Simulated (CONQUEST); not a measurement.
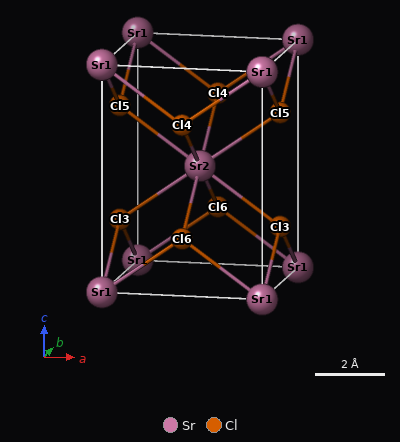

*The structure (ball-and-stick view of the cell of the calculation, seen slightly off an axis; atoms are numbered from 1 in the order of the input).*

Near neighbours in the crystal (not all of them lie inside the picture): Sr has 8 Cl at 2.94 Å; Cl has 4 Sr at 2.94 Å.

# Run report: SrCl₂, band-structure run

System: SrCl₂ (Fm-3m, 6 atoms in the cell).
Method: Kohn-Sham DFT of a periodic cell, BLYP, PseudoDojo NC PBE, spin-polarised (CONQUEST 1.3).

The structure derives from an entry of the Crystallography Open Database. It belongs to a series of runs on one base structure; here: volume scaled by 0.92.

## The program's output
```
Simulation cell dimensions:     9.0670 a0 x     9.0670 a0 x    12.8227 a0

      Atomic coordinates (a0)
         Atom         X         Y         Z  Species
            1    0.0000    0.0000    0.0000        1
            2    4.5335    4.5335    6.4113        2
            3    0.0000    4.5335    3.2057        3
            4    4.5335    0.0000    9.6170        3
            5    0.0000    4.5335    9.6170        3
            6    4.5335    0.0000    3.2057        3
    Using
        This calculation includes non-local pseudopotentials,
         with a maximum core radius of     10.09830799

    Job title: SrCl2
    Job to be run: static calculation

    Ground state search:
      Support functions represented with PAO basis
      1:1 PAO to SF mapping
      Spin-polarised electrons; population difference free
      Solving for the K matrix using diagonalisation
      Using Fermi-Dirac smearing

    Integration grid size:     48 x   48 x   60

    Integration grid spacing:  0.189 a0 x 0.189 a0 x 0.214 a0

    Number of species:  3
    --------------------------------------------------------
    |   #  mass (au)  Charge (e)  SF Rad (a0)  NSF  Label  |
    --------------------------------------------------------
    |   1     87.620      10.000       10.472   14  Sr_1   |
    |   2     87.620      10.000       10.472   14  Sr_2   |
    |   3     35.450       7.000        5.984   13  Cl     |
    --------------------------------------------------------

    LibXC version:  6. 2. 2
    Using the GGA functional Becke 88
    Using the GGA functional Lee, Yang & Parr

           radial cut-off to be used is taken to be max PAO cut-off radius for this species:   10.098308

           greatest ang. mom. for making density from PAOs:  2

           radial cut-off to be used is taken to be max PAO cut-off radius for this species:   10.098308

           greatest ang. mom. for making density from PAOs:  2

           radial cut-off to be used is taken to be max PAO cut-off radius for this species:    5.590663

           greatest ang. mom. for making density from PAOs:  2
    Minimum blocs/proc is     2160. Maximum blocs/proc is     2160
    set_atom_dens: In set_atomic_density, electrons (spin=1):      24.000000000000
    set_atom_dens: In set_atomic_density, electrons (spin=2):      24.000000000000
 matrix_size & matrix_size_padH =           80          80

    Screened ion int: energy:     -96.988746005117 Ha

          Harris-Foulkes Energy            :      -134.280942891308342 Ha
          (TS=0 as O(N) or entropic contribution is negligible)
          DFT Total Energy                 :      -134.202941657258151 Ha
          Total number of electrons        :        48.000041213908830
          Number of electrons spin up      :        24.000020606954291
          Number of electrons spin down    :        24.000020606954543
          Spin polarisation (NeUP - NeDN)  :        -0.000000000000252
      | Number of electrons (u/d)=        24.000021       24.000021
      |* band energy as 2Tr[K.H] =       -29.806499729355103 Ha
      |  screened ion-ion energy =       -96.988746005117065 Ha
      |  Ha correction           =        -0.672788478489083 Ha
      |  XC correction           =        -6.812908678347083 Ha
      |* Harris-Foulkes energy   =      -134.280942891308342 Ha
      |* DFT total energy        =      -134.202941657258151 Ha
      |  estimated accuracy      =        -0.078001234050191 Ha
    get_E_and_F: Change in energy during last step of electronic optimisation:  0.00000E+00

    BIBLIOGRAPHY: Please consider citing the following references in the conquest.bib file

    CONQUEST:         Bowler2002pt, Miyazaki2004, Nakata2020
    Basis:            Bowler2019
    DM:               Bowler:2006xr
    Pseudopotentials: Hamann2013, Bowler2019
    XC references from LibXC:
      C. Lee, W. Yang, and R. G. Parr.,  Phys. Rev. B 37, 785 (1988)

    Warnings written to file Conquest_warnings; please check
```

## File coords.dat
```
    9.0669911858     0.0000000000     0.0000000000
    0.0000000000     9.0669911858     0.0000000000
    0.0000000000     0.0000000000    12.8226619064
6
  0.0000000000   0.0000000000   0.0000000000 1 T T T
  4.5334955929   4.5334955929   6.4113309532 2 T T T
  0.0000000000   4.5334955929   3.2056654766 3 T T T
  4.5334955929   0.0000000000   9.6169964298 3 T T T
  0.0000000000   4.5334955929   9.6169964298 3 T T T
  4.5334955929   0.0000000000   3.2056654766 3 T T T
```

This output came from the following input.

## The input
```
IO.Title SrCl2
IO.Coordinates coords.dat
IO.FractionalAtomicCoords F
IO.Iprint 2
IO.Iprint_init 1
General.NumberOfSpecies 3
General.PseudopotentialType hamann
General.FunctionalType -106131
General.DifferentFunctional T
AtomMove.TypeOfRun static
AtomMove.FullStress T
Grid.GridCutoff 100
DM.SolutionMethod diagon
Diag.MPMesh F
Diag.kT 0.00183747
minE.SCTolerance 1e-6
SC.MaxIters 100
Spin.SpinPolarised T
Spin.FixSpin F
SC.LinearMixingFactor 0.3
SC.MaxPulay 8
minE.SelfConsistent F
General.LoadRho T
Diag.KspaceLines T
Diag.NumKptLines 9
Diag.NumKpts 10
IO.writeDOS T
%block ChemicalSpeciesLabel
1 87.620 Sr_1
2 87.620 Sr_2
3 35.450 Cl
%endblock
%block Sr_1
Atom.SpinNeUp 5.2500
Atom.SpinNeDn 4.7500
%endblock
%block Sr_2
Atom.SpinNeUp 4.7500
Atom.SpinNeDn 5.2500
%endblock
%block Cl
Atom.SpinNeUp 3.5000
Atom.SpinNeDn 3.5000
%endblock
%block Diag.KpointLines
0.000000 0.000000 0.000000
0.000000 0.500000 0.000000
0.000000 0.500000 0.000000
0.500000 0.500000 0.000000
0.500000 0.500000 0.000000
0.000000 0.000000 0.000000
0.000000 0.000000 0.000000
0.000000 0.000000 0.500000
0.000000 0.000000 0.500000
0.000000 0.500000 0.500000
0.000000 0.500000 0.500000
0.500000 0.500000 0.500000
0.500000 0.500000 0.500000
0.000000 0.000000 0.500000
0.000000 0.500000 0.000000
0.000000 0.500000 0.500000
0.500000 0.500000 0.000000
0.500000 0.500000 0.500000
%endblock
```

Run as:
```bash
Conquest (self-consistent run, then this one in the same folder)
```

## Key numbers

- outcome: converged
- space group (tolerance 0.01 Å): Fm-3m (225)
- electrons treated: 48
- Fermi energy of the self-consistent step: −4.700 eV
- gap on the band path: 5.41 eV
- net moment of the cell: 0.00 μB
- hardware: 1 thread of Intel Xeon (Granite Rapids), 16 GiB of memory available, shared host
- wall time: 15 s
- peak memory: 0.81 GiB

Further notes kept with the run: read_and_write: Functional in input file differs to pseudopotential but proceeding: -106131 101. Points of doubt noted for this run: potential of other functional.
